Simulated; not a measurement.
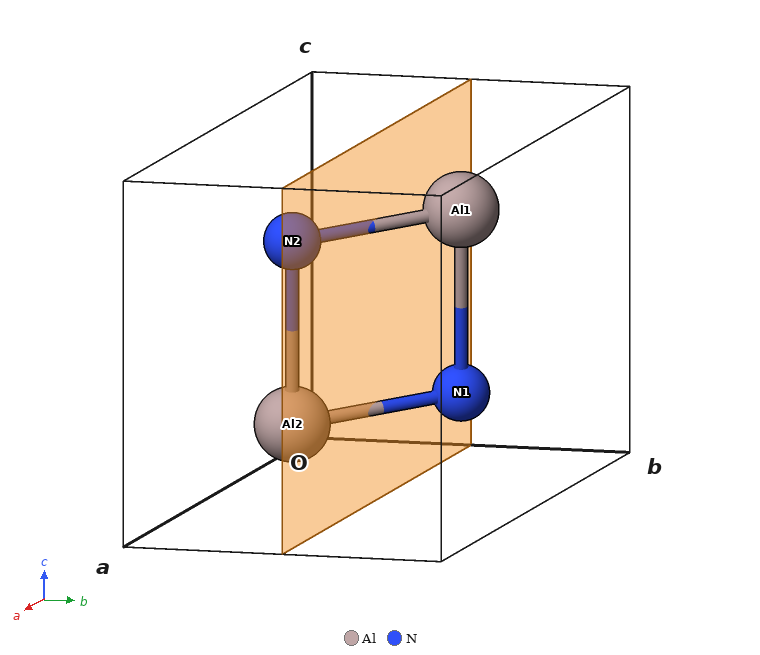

Crystal: AlN, the input geometry of an electronic-structure calculation (not necessarily at equilibrium). The shaded plane is a symmetry element of the crystal. Geometry calculated from the standardised cell; symmetry tolerance 0.002 Å.

a = 3.312 Å, b = 3.312 Å, c = 4.188 Å, α = 90.00°, β = 90.00°, γ = 120.00°.

```csv
atom,x,y,z
Al1,0.3333,0.6667,0.7500
Al2,0.6667,0.3333,0.2500
N1,0.3333,0.6667,0.2500
N2,0.6667,0.3333,0.7500
```

Is it a mirror or a glide plane, and what is the operation?

Answer. It is a glide plane with glide vector (1/2, 0, 1/2), parallel to (0 1 0), through (1/2, 1/2, 1/2): x, y, z → x−y+1, −y+1, z+1/2.

Onto which atom does it carry each atom (up to whole multiples of a, b and c)?

Answer. Al1 → Al2, Al2 → Al1, N1 → N2, N2 → N1.

What is the crystal's space group?

Answer. P6_3/mmc, No. 194.

Time and hardware: the LDA single point behind this (4 atoms in its input) took 1.6 s of wall time on one thread (processor not recorded). The program was a development build.
